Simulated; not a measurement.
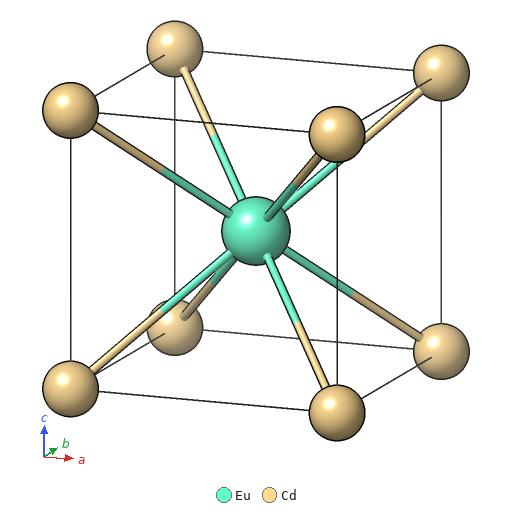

System: EuCd, space group Pm-3m (No. 221). The picture shows the conventional cell.

Starting cell:
```cif
data_structure
_symmetry_space_group_name_H-M 'P 1'
_symmetry_Int_Tables_number 1
_cell_length_a 3.9169
_cell_length_b 3.9169
_cell_length_c 3.9169
_cell_angle_alpha 90.000
_cell_angle_beta 90.000
_cell_angle_gamma 90.000
_cell_volume 60.09
loop_
_atom_site_label
_atom_site_type_symbol
_atom_site_fract_x
_atom_site_fract_y
_atom_site_fract_z
_atom_site_occupancy
Eu1 Eu 0.50000 0.50000 0.50000 1
Cd1 Cd 0.00000 0.00000 0.00000 1
```

One of the inputs:
```
crystal:
  lattice:
    - [3.91685441, 0.0, 0.0]
    - [0.0, 3.91685441, 0.0]
    - [0.0, 0.0, 3.91685441]
  atoms:
    - { symbol: Eu, position: [0.5, 0.5, 0.5], spin: 7.0 }
    - { symbol: Cd, position: [0.0, 0.0, 0.0] }
magnetization:
  spin_polarized: true
kpoints:
  mp_grid: { grid: [11, 11, 11] }
  band_path:
    path:
      - [0.0, 0.0, 0.0]
      - [0.0, 0.5, 0.0]
      - [0.5, 0.5, 0.0]
      - [0.0, 0.0, 0.0]
      - [0.5, 0.5, 0.5]
      - [0.0, 0.5, 0.0]
      - [0.5, 0.5, 0.5]
      - [0.5, 0.5, 0.0]
    npoints: 8
scf:
  occupations: { method: fermi_dirac, width: 0.05 }
hamiltonian:
  xc: lda
  pseudopotentials: { kind: all_electron, lapw: { basis_error: 0.00025 } }
output:
  forces: true
  stress: true
  eigenvalues: true
  populations: true
  dos: { projected: true, de: 0.2, e_range: [-14, 8] }
```

Calculation: periodic Kohn-Sham DFT of a crystal at fixed atoms, scaled to the stated factor times the given cell; pressure positive in compression, energy less spherical unpolarised free atoms. Level: LDA, collinear spin. The state reached is ferromagnetic.

method all-electron LAPW; relativity scalar; k mesh 11×11×11; occupations Fermi–Dirac; smearing width 0.05 eV; basis error target 0.25 (meV/atom); nucleus Gaussian.

V(given) is 30.05 Å³/atom.

Describe the result: the energy less free atoms, pressure and cell moment against V/V(given). The V/V(given) takes the values 0.950, 0.975, 1.000, 1.025, 1.050.

The energy less free atoms rises from −6.3459 eV/atom at V/V(given) 0.950 to −6.2746 eV/atom at 1.050. The pressure falls from −2.448 GPa at V/V(given) 0.950 to −4.895 GPa at 1.050. The cell moment rises from 7.022 μB at V/V(given) 0.950 to 7.043 μB at 1.050.

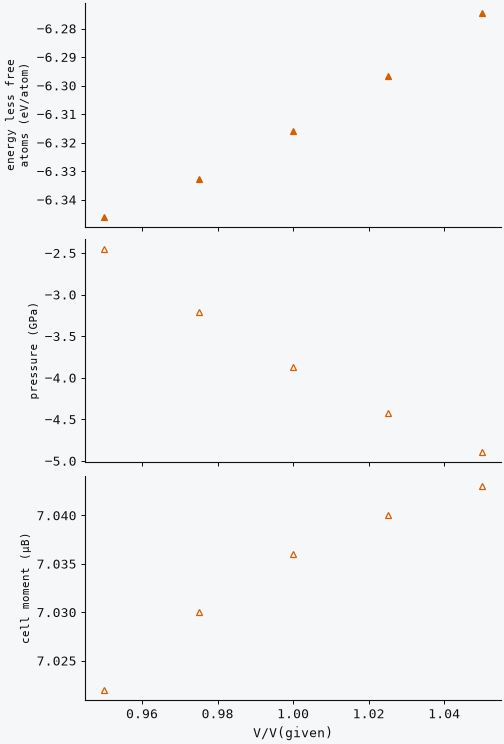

Note: no spin-orbit coupling on heavy atoms; open f shell, the state may not be the lowest; the volumes run don't bracket the minimum of the energy, so any equilibrium value is extrapolated.

Cost: 5 timed runs behind this (inputs of 2 atoms) took 73 to 99 s of wall time each (median 78 s), on one thread (processor not recorded). The program was a development build.
